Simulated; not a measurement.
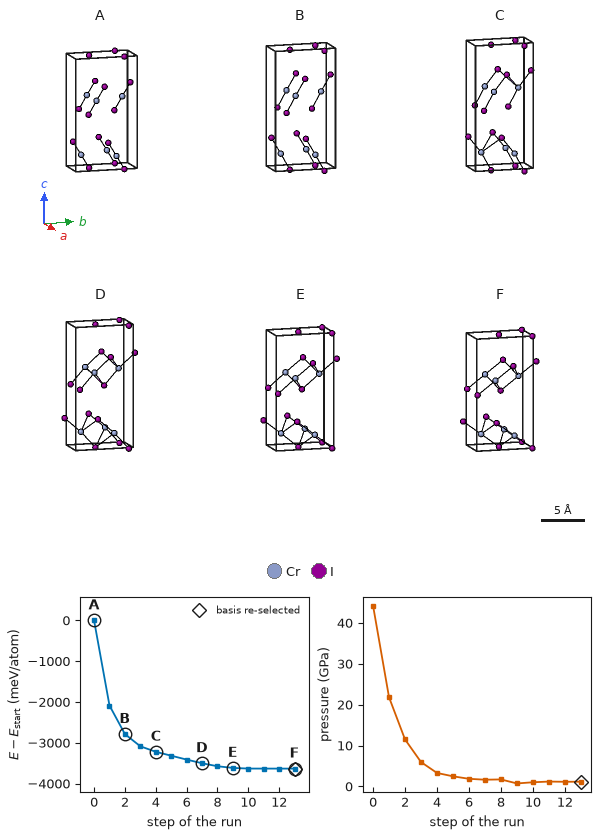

Frames of a relaxation of a crystal of CrI$_{2}$ (built on the CrI2-type type) (coarse preliminary run), marked on the history of the run. The picture is a ball-and-stick view of the conventional cell (2 times the calculation's cell), seen slightly off an axis. Lengths and directions refer to the drawn axes.

All numbers below come from DFT PBE+U, scalar-relativistic, plane waves, PAW. (plane-wave cutoff 420 eV; k-point mesh 6 × 6 × 2; occupations gaussian; smearing width 0.05 eV; U Cr 3.7 eV; collinear spin; cell relaxed at fixed volume; force threshold 0.04 eV/Å; at most 40 steps)

Question: What happens along the run?

Answer: The largest moves relative to the cell, 1.35 Å, are those of I atoms. By element the largest moves are I 1.35 Å, Cr 0.04 Å. The drawn cell changes at constant volume: a 3.928 → 4.268 Å (+8.7 %), b 7.585 → 7.009 Å (−7.6 %), c 13.598 → 13.544 Å (−0.4 %). Some distances before and after: Cr–I 1.903 → 2.761 Å, Cr–I 1.934 → 2.765 Å, Cr–I 3.800 → 2.989 Å, Cr–I 3.778 → 2.979 Å. New bonds form, among them: Cr–I (3.78 → 2.98 Å), Cr–I (3.80 → 2.99 Å). The space group stays Cmc2_1 (No. 36). The energy falls by 3631 meV per atom in 12 accepted moves (13 points after the start). The largest force component goes from 19 to 0.022 eV/Å. Pressure: 44.24 GPa at the start and 1.17 GPa at the end. At 1 point the geometry stayed and the basis and grid were re-selected for the new cell (energy shift of 0.5 meV per atom at most each time). From step 0 to 2: I atoms move most (0.31 Å), energy −2785 meV per atom. From step 2 to 4: I atoms move most (0.37 Å), energy −434 meV per atom. From step 4 to 7: I atoms move most (0.56 Å), energy −281 meV per atom. From step 7 to 9: I atoms move most (0.32 Å), energy −114 meV per atom. From step 9 to 13: I atoms move most (0.12 Å), energy −17.3 meV per atom.

```
step  E − E(0), meV/atom  largest force component, eV/Å  pressure, GPa                      note
   0                0.00                        19.3186          44.24                          
   1            -2085.39                         7.5980          21.83                          
   2            -2785.02                         3.3160          11.51                          
   3            -3084.20                         1.4851           5.98                          
   4            -3218.79                         1.0336           3.31                          
   5            -3314.66                         0.8580           2.49                          
   6            -3409.69                         0.7055           1.88                          
   7            -3499.71                         0.5744           1.66                          
   8            -3573.19                         0.3102           1.73                          
   9            -3614.11                         0.3209           0.75                          
  10            -3629.86                         0.1037           1.03                          
  11            -3630.50                         0.0494           1.20                          
  12            -3630.88                         0.0219           1.15                          
  13            -3631.37                         0.0218           1.17  same geometry, new basis
```

Limits of the set-up: layers or molecules are held without a dispersion correction, so any spacing between them is unreliable.

Time and hardware: the PBE+U fixed-volume relaxation behind this (6 atoms in its input) took 5.2 min on 4 threads of Arm Neoverse V1, with a peak memory of 1.1 GiB. The command was `dft run input.yaml --threads 4 --pin off --max-ram 7168MiB --backend cpu --events-out ev --progress --plain --runs-dir out`. The host was shared with other jobs. The program was a development build.
